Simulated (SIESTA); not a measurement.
**LiPd: 7 runs along one coordinate**

System: LiPd (P-6m2, 2 atoms in the cell).
Method: Kohn-Sham DFT of a periodic cell, PBE, PseudoDojo 0.4 standard, converted to PSML, no spin polarisation (SIESTA 5.4.2).

The 7 runs differ only in the geometry, by an even scaling of the cell at fixed fractional positions. The structure derives from an entry of the Crystallography Open Database.

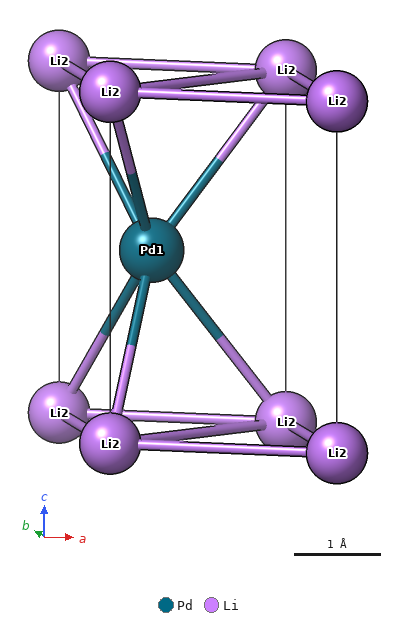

Figure 1. The structure of run 4 (ball-and-stick view of the cell of the calculation, seen slightly off an axis; atoms are numbered from 1 in the order of the input).

### The input of run 4
```
SystemName                      LiPd
SystemLabel                     LiPd
NumberOfSpecies                 2
NumberOfAtoms                   2
%block ChemicalSpeciesLabel
  1  46 Pd
  2   3 Li
%endblock ChemicalSpeciesLabel
%include structure.fdf

%block kgrid.MonkhorstPack
   11   0   0  0.0
    0  11   0  0.0
    0   0   7  0.0
%endblock kgrid.MonkhorstPack
XC.Functional                   GGA
XC.Authors                      PBE
PAO.BasisSize                   DZP
PAO.EnergyShift                 0.002 Ry
Mesh.Cutoff                     800 Ry
OccupationFunction              FD
ElectronicTemperature           0.05 eV
MaxSCFIterations                120
SCF.MustConverge                false
SCF.Mixer.Method                Pulay
SCF.Mixer.Weight                0.25
SCF.Mixer.History               8
SCF.DM.Tolerance                5.0e-05
SCF.H.Tolerance                 1.0e-03 eV
WriteForces                     true
Charge.Mulliken                 end
%block PAO.PolarizationScheme
  Li non-perturbative
%endblock PAO.PolarizationScheme
%block PAO.Basis
  Li 3
  n=1 0 1
    2.890
  n=2 0 2
    9.500 0.000
  n=2 1 1
    9.500
%endblock PAO.Basis
```

### File structure.fdf of run 4
```
LatticeConstant                 1.0 Ang
%block LatticeVectors
     2.7673000000     0.0000000000     0.0000000000
    -1.3836500000     2.3965520999     0.0000000000
     0.0000000000     0.0000000000     4.1306000000
%endblock LatticeVectors
AtomicCoordinatesFormat         Fractional
%block AtomicCoordinatesAndAtomicSpecies
     0.3333333333     0.6666666667     0.5000000000  1  Pd
     0.0000000000     0.0000000000     0.0000000000  2  Li
%endblock AtomicCoordinatesAndAtomicSpecies
```

Command:
```bash
siesta < LiPd.fdf > LiPd.out 2>&1
```

Lattice vectors (Å) and fractional positions of run 4:
```
   2.767300    0.000000    0.000000
  -1.383650    2.396552    0.000000
   0.000000    0.000000    4.130600
Pd  0.333333  0.666667  0.500000
Li  0.000000  0.000000  0.000000
```

Run 5 differs from it as follows:
```diff
-     2.7673000000     0.0000000000     0.0000000000
-    -1.3836500000     2.3965520999     0.0000000000
-     0.0000000000     0.0000000000     4.1306000000
+     2.7856270242     0.0000000000     0.0000000000
+    -1.3928135121     2.4124237684     0.0000000000
+     0.0000000000     0.0000000000     4.1579557641
```

### Results, with one run withheld

```csv
run,volume per atom (Å³),"free energy per atom, from the lowest run given (meV)",pressure (GPa)
1,12.875,34.60,9.54
2,13.149,20.62,7.02
3,13.423,10.69,4.69
4,13.697,4.31,2.86
5,13.971,?,?
6,14.245,0.00,−0.35
7,14.519,1.93,−1.84
```

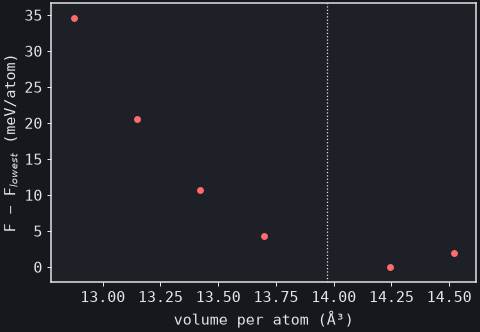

Figure 2. Free energy per atom of the runs given; the dotted line marks run 5.

Estimate the energy of run 5 from the others.

A cubic polynomial in V^(−2/3) (the Birch–Murnaghan form), fitted to the 6 runs given, misses them by at most 0.11 meV per atom. With x = V^(−2/3) − 0.17525 Å⁻², it reads F = 5.4794 + 2412.8 x + 2.7044e+05 x² + 7.4424e+05 x³ (meV per atom). At run 5 it gives 0.77 meV per atom, and the run itself gives 0.77. The slope of the fit gives a pressure −dF/dV of 1.17 GPa there, and the run prints 1.27 GPa. The two needn't agree exactly: the fit is approximate, and the printed stress carries an error of its own. The fit has its minimum at 14.179 Å³ per atom, where V d²F/dV² gives 76.2 GPa. Cell shape and fractional positions are held, so this is the stiffness under even scaling; the relaxed bulk modulus wasn't computed.

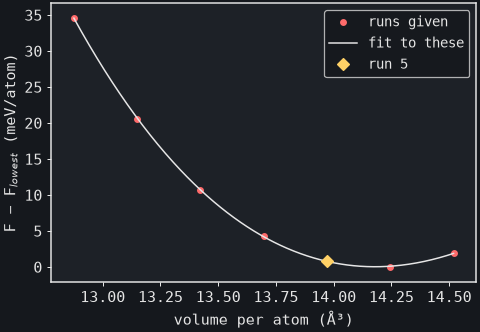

Figure 3. The fit and the withheld run.

### Some lines of the output (run 5)
```
[...]
outcell: Cell volume (Ang**3)        :     27.9419
stepf: Fermi-Dirac step function
siesta: Etot    =     -3882.613791
siesta: FreeEng =     -3882.616963
        iscf     Eharris(eV)        E_KS(eV)     FreeEng(eV)     dDmax    Ef(eV) dHmax(eV)
siesta: E_KS(eV) =            -3883.2634
siesta: E_KS - E_eggbox =     -3883.2634
siesta: Etot    =     -3883.263392
siesta: FreeEng =     -3883.271303
siesta:         Fermi =      -8.561660
siesta: Cell volume =         27.941932 Ang**3
    Orbital volume contribution        =           3.252698 eV
```

Notes: Points of doubt noted for this run: mulliken charges of long orbitals. With a small basis of atomic orbitals these values can differ much from converged plane-wave results.

Cost: 7 timed runs behind this (PBE single point; inputs of 2 atoms) took 83 s to 2 min of wall time each (median 1.9 min), on one thread of Intel Xeon Platinum 8259CL (Skylake/Cascade Lake). The hosts were shared with other jobs.
